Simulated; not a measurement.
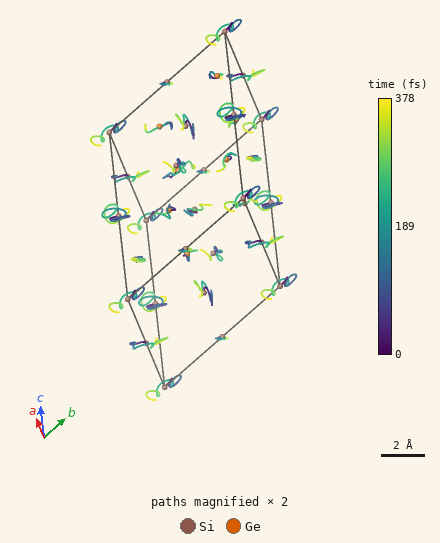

A Born-Oppenheimer molecular dynamics run of a 16-atom cell of SiGe (set up in F-43m), 378 fs long. Lines trace each atom's path, coloured by time; spheres stand at the starting positions. The excursions are magnified 2 times. Seen from a free direction in the reduced simulation cell.

These are results of DFT PBEsol, scalar-relativistic, plane waves, PAW, not measurements. Set-up: plane-wave cutoff 420 eV; k-point mesh 2 × 2 × 2; Fermi-Dirac smearing 0.103 eV; volume 1.04 times that of the reference cell; Nosé-Hoover thermostat (NVT); set temperature 1200 K; time step 6 fs.

The input:
```yaml
crystal:
  lattice:
    - [5.6158658995, 0.0, 5.6158658995]
    - [5.6158658995, 5.6158658995, 0.0]
    - [0.0, 5.6158658995, 5.6158658995]
  atoms:
    - { symbol: Si, position: [0.0, 0.0, 0.0] }
    - { symbol: Si, position: [0.0, 0.5, 0.0] }
    - { symbol: Si, position: [0.5, 0.0, 0.0] }
    - { symbol: Si, position: [0.5, 0.5, 0.0] }
    - { symbol: Si, position: [0.0, 0.0, 0.5] }
    - { symbol: Si, position: [0.0, 0.5, 0.5] }
    - { symbol: Si, position: [0.5, 0.0, 0.5] }
    - { symbol: Si, position: [0.5, 0.5, 0.5] }
    - { symbol: Ge, position: [0.375, 0.375, 0.375] }
    - { symbol: Ge, position: [0.375, 0.875, 0.375] }
    - { symbol: Ge, position: [0.875, 0.375, 0.375] }
    - { symbol: Ge, position: [0.875, 0.875, 0.375] }
    - { symbol: Ge, position: [0.375, 0.375, 0.875] }
    - { symbol: Ge, position: [0.375, 0.875, 0.875] }
    - { symbol: Ge, position: [0.875, 0.375, 0.875] }
    - { symbol: Ge, position: [0.875, 0.875, 0.875] }
basis:
  ecutwfc: 420
kpoints:
  mp_grid: { grid: [2, 2, 2], shift: [0.5, 0.5, 0.5] }
hamiltonian:
  xc: pbesol
scf:
  occupations: { method: fermi_dirac, width: 0.1034 }
  lower_state_search: "off"
  convergence: { dr2_threshold: 1.0e-07 }
output:
  forces: true
  stress: true
md:
  timestep: 6.0
  n_steps: 63
  ensemble: nvt_nose_hoover
  temperature: 1200.0
  initial_velocities: maxwell_boltzmann
  seed: 86056
```

Run as
```bash
dft run input.yaml --threads 4 --pin off --max-ram 5120MiB --backend cpu --events-out ev --progress --plain --runs-dir out
```

### How do the atoms move?

In the second half of the run the atoms are, in the root-mean-square, this far from where they began (common drift taken out): Si 0.27 Å, Ge 0.26 Å. That is small against the typical shortest distance between atoms in the first frame, about 2.4 Å: the atoms vibrate about their sites and the arrangement holds. The mean temperature in the second half is 1066 K (standard deviation 141 K). The potential energy still changes at the end, so equilibrium isn't shown. The potential energy in the second half lies on average 141 meV per atom above the first frame. The mean pressure there is −1.8 GPa. The conserved quantity stays between 0 and 5.7 meV per atom of its start. A straight-line fit has a slope that amounts to +2.8 meV per atom over 378 fs (2.7 % of the mean kinetic energy), and the ripple about it is 2.7 % of the kinetic energy's fluctuation. That is tolerable for a short run, though not tight (an offset or drift over 2 % of the kinetic energy, or a ripple over 7 %). The time step of 6 fs is long for the fastest vibrations here (lightest element silicon).

The run took 96 s on 4 threads of Intel(R) Xeon(R) 6975P-C (Granite Rapids), on a shared host, peak memory 0.99 GiB.
